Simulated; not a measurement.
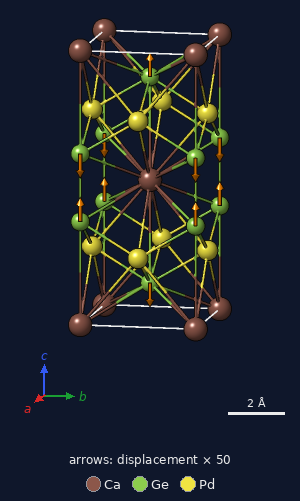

A relaxation of a crystal of CaGe$_{2}$Pd$_{2}$ (set up in I4/mmm). The starting structure is drawn; orange arrows show the displacements (the part carried along by the change of the cell is left out), 50 times their true length.

Style: ball-and-stick. Shown: the conventional cell (2 times the calculation's cell), slightly off an axis. Lengths and directions refer to the drawn axes.

Case: volume × 0.97, shape and atoms relaxed.

Computed with DFT PBEsol, scalar-relativistic, plane waves, PAW.

The input:
```yaml
crystal:
  lattice:
    - [-2.1133969849, 2.1133969849, 4.9958200936]
    - [2.1133969849, -2.1133969849, 4.9958200936]
    - [2.1133969849, 2.1133969849, -4.9958200936]
  atoms:
    - { symbol: Ca, position: [0.0, 0.0, 0.0] }
    - { symbol: Ge, position: [0.376172388, 0.376172388, 0.0] }
    - { symbol: Ge, position: [0.623827612, 0.623827612, 0.0] }
    - { symbol: Pd, position: [0.75, 0.25, 0.5] }
    - { symbol: Pd, position: [0.25, 0.75, 0.5] }
basis:
  ecutwfc: 420
kpoints:
  mp_grid: { grid: [12, 12, 12] }
hamiltonian:
  xc: pbesol
scf:
  occupations: { method: gaussian, width: 0.1 }
output:
  forces: true
  stress: true
  eigenvalues: true
relax:
  adjacent_minimum: "off"
  f_tol: 0.01
  max_steps: 30
  cell: { stress_tol: 0.1, fix: [volume] }
```

Launched with:
```bash
dft run input.yaml --threads 2 --pin off --max-ram 5120MiB --backend cpu --events-out ev --progress --plain --runs-dir out
```

### Atoms of which element are displaced furthest, and by how much?

Germanium: up to 0.018 Å, against 0.000 Å for palladium.

### What happened in the run?

Over 2 accepted moves (3 points after the start) the energy falls by 0.7 meV per atom. The largest force component goes from 0.21 to 0.008 eV/Å. Pressure: 3.59 GPa at the start and 3.16 GPa at the end. At 1 point the geometry stayed and the basis and grid were re-selected for the new cell (energy shift of less than 0.05 meV per atom at most each time). The largest moves relative to the cell, 0.018 Å, are those of Ge2 and Ge3. Ge2 goes along +c. Pd and Ca stay in place. The drawn cell changes at constant volume: a = b 4.227 → 4.213 Å (−0.3 %), c 9.992 → 10.056 Å (+0.6 %). Near-neighbour distances that change, for instance: Ca1–Ge2 3.759 → 3.801 Å, Ge2–Ge3 2.474 → 2.454 Å, Ca1–Ge2 (another image) 3.235 → 3.222 Å, Ca1–Pd4 3.272 → 3.280 Å. The space group stays I4/mmm (No. 139).

Time and hardware: a run of the PBEsol fixed-volume relaxation behind this (5 atoms in its input) took 62 s of wall time on 2 threads of Arm Neoverse V2, with a peak memory of 0.75 GiB. The host was shared, so the time is rough. The program was a development build.
